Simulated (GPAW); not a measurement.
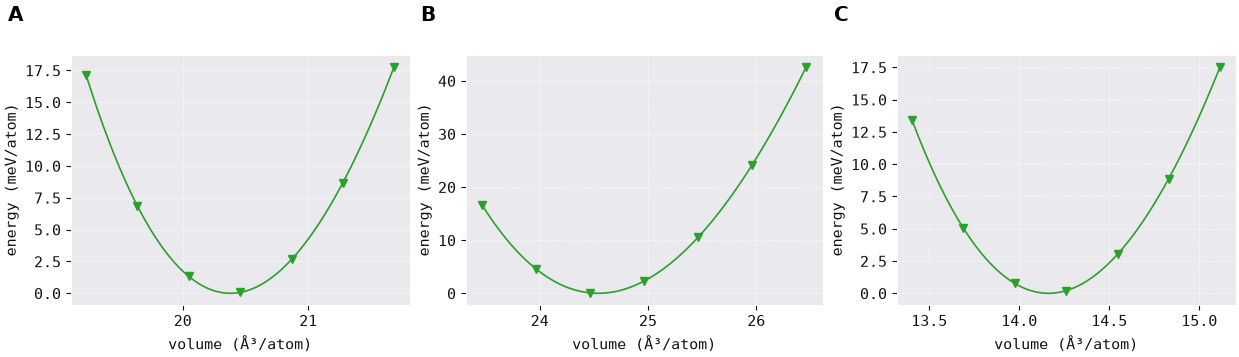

Each panel shows the energy against volume for one of these solids: BeS, F-43m (No. 216); P, Cmce (No. 64); Te₂Mo, P6_3/mmc (No. 194).

Computed with GPAW 26.7.0: PAW DFT in plane waves, on a grid or in atomic orbitals, no spin polarisation; energies at scaled volumes of the given cell, shape and fractions fixed, counted from the fit's minimum, third-order Birch-Murnaghan fit. Level: PBEsol.

### Which panel belongs to which solid?

A is P (energy from 0.07 meV/atom to 17.79 meV/atom, V0 20.38 Å³/atom, B0 76.3 GPa); B is Te₂Mo (energy from 0.08 meV/atom to 42.70 meV/atom, V0 24.54 Å³/atom, B0 104 GPa); C is BeS (energy from 0.20 meV/atom to 17.55 meV/atom, V0 14.16 Å³/atom, B0 97.2 GPa).

For P, limits of the calculation: the atomic fractions, and in a volume scan the shape, are frozen while scaling, which makes layered, chain and framework solids too stiff.

For Te₂Mo, limits of the calculation: the atomic fractions, and in a volume scan the shape, are frozen while scaling, which makes layered, chain and framework solids too stiff.

Timing: 3 timed runs behind this (PBEsol equation of state; inputs of 2 to 6 atoms) took 86 s to 6.7 min of wall time each, on 1 to 4 threads or MPI ranks of various AMD EPYC, Arm Neoverse and Intel Xeon processors. The hosts were shared with other jobs.
